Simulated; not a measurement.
```cif
data_structure
_symmetry_space_group_name_H-M 'P 1'
_symmetry_Int_Tables_number 1
_cell_length_a 6.6671
_cell_length_b 3.8493
_cell_length_c 3.8493
_cell_angle_alpha 90.000
_cell_angle_beta 125.264
_cell_angle_gamma 90.000
_cell_volume 80.66
loop_
_atom_site_label
_atom_site_type_symbol
_atom_site_fract_x
_atom_site_fract_y
_atom_site_fract_z
_atom_site_occupancy
Si1 Si 0.63110 0.50000 0.38272 1
Si2 Si 0.13110 0.00000 0.38272 1
Si3 Si 0.86872 0.99982 0.61728 1
Si4 Si 0.36872 0.49982 0.61728 1
```

Space group C2/m (the run itself found P-1); a structure from a database of computed crystals, not necessarily the ambient phase; changed on purpose from its base cell (atoms moved at random by about 0.05 A); not relaxed (largest force 0.9 eV/Å).

The calculation used an electronic-structure code, Kohn-Sham DFT of a periodic cell, PBE, built-in PAW.

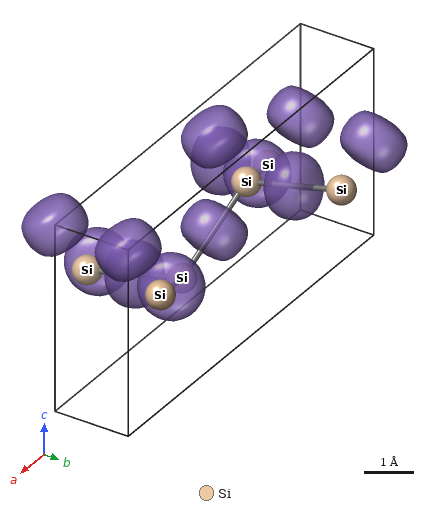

Si. Isosurface of the electron localisation function at 0.8 (purple), seen at an oblique angle. Core shells and regions of very low density are left out. Sticks mark near contacts.

Core electrons are frozen (PAW), and the valence fields are smoothed inside the atomic spheres.

Identify the bonds, lone pairs and shells in this picture.

Answer. At this value the surface marks out eight regions between bonded Si–Si atoms (shared pairs), counted in one cell of 4 atoms. Regions shared between cells count once.

Values along some short contacts:
Si–Si (2.32 Å): the ELF peaks at about 0.95 between the atoms, as expected for localised, covalent bonding. Si–Si (2.39 Å): the ELF peaks at about 0.95 between the atoms; a covalent bond.

Time and hardware: a run of the PBE single point behind this (2 atoms in its input) needed 7.1 s (wall time) on one thread of Intel Xeon at 2.3 GHz, with a peak memory of 0.39 GiB. Launch command: `dft run input.yaml --threads 1 --pin off --max-ram 3584MiB --backend cpu --events-out ev --progress --plain --runs-dir out`. The host was shared with other jobs. The program was a development build.
